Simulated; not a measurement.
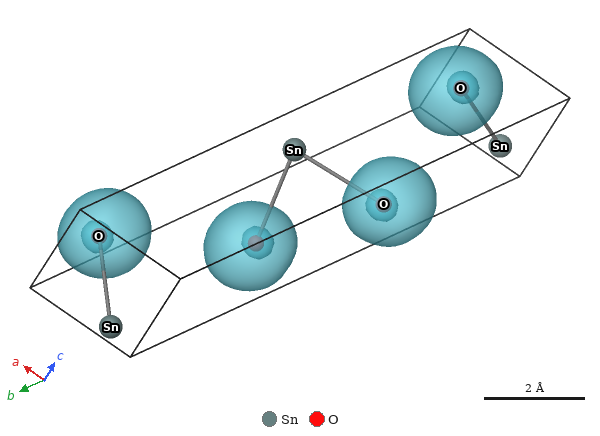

Figure. SnO₂. Isosurface of the ELF at 0.65 (cyan), seen at an oblique angle. Only the valence region is drawn (cores and ρ < 0.01 e/Å³ removed). Sticks mark near contacts.

Space group P2₁; a point of a scan over the structure, not its minimum; a cell that goes back to a database of computed crystals (as listed there, or changed since), not necessarily the ambient phase; PAW files of the earlier set (soft_1).

Level of theory: DFT PBEsol+D3(BJ), scalar-relativistic, plane waves, PAW.

> Identify the bonds, lone pairs and shells in this picture.

The ELF exceeds this value in four regions wrapped around O (the valence shell of each), counted in one cell of 6 atoms. Any copies at cell faces, edges or corners count once. Profiles from the grid: Sn–O (2.08 Å): the ELF peaks at about 0.80 in the valence shell of O, 0.6 Å from its nucleus, and is about 0.30 at the midpoint (no shared electron pair shows on this line).

> Does the calculation give a band gap?

It is gapped, with a Kohn–Sham gap of 2.3 eV on the k-point mesh (the band edges may lie off the mesh, which would make the gap smaller).

Time and hardware: the PBEsol+D3(BJ) single point behind this (6 atoms in its input) took 1.7 min on 2 threads of Arm Neoverse N1, with a peak memory of 0.79 GiB. The command was `dft run input.yaml --threads 2 --pin off --max-ram 4096MiB --backend cpu --events-out ev --progress --plain --runs-dir out`. The host was shared with other jobs. The program was a development build.
